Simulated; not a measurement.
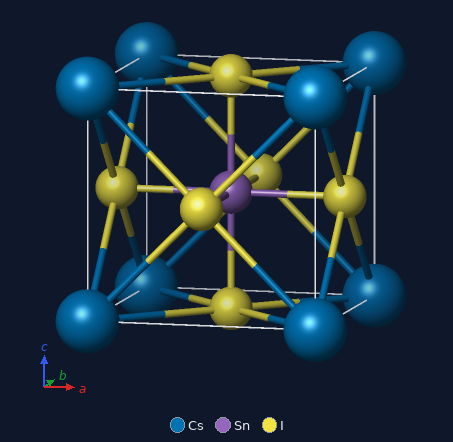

View slightly off an axis, drawn as a ball-and-stick model. The edges of the conventional unit cell are marked.

The box has a = 6.30 Å, b = 6.30 Å, c = 6.30 Å, α = 90.00°, β = 90.00°, γ = 90.00°.

Count the atoms and give the formula.

Answer. CsSnI3. The cell holds 1 Cs, 1 Sn, 3 I, counting shared atoms by their share.

Which of the 230 space groups is it?

Answer. Pm-3m (No. 221), with Cs on 1a, Sn on 1b and I on 3c.

What is the name of this structure type?

Answer. Cubic perovskite.

What is the coordination of Sn?

Answer. Each Sn has six I in an octahedral arrangement at about 3.1 Å.

Describe the connectivity.

Answer. The bonds build a three-dimensional framework.

Starting structure: a measured structure from the Crystallography Open Database. The cell was then strained or its atoms displaced on purpose. It was run through an electronic-structure code as a DFT input.

Run time: the PBE single point behind this (5 atoms in its input) took 22 s (wall time) on one thread of Arm Neoverse V1, with a peak memory of 0.53 GiB. The host was shared, and the program was a development build.
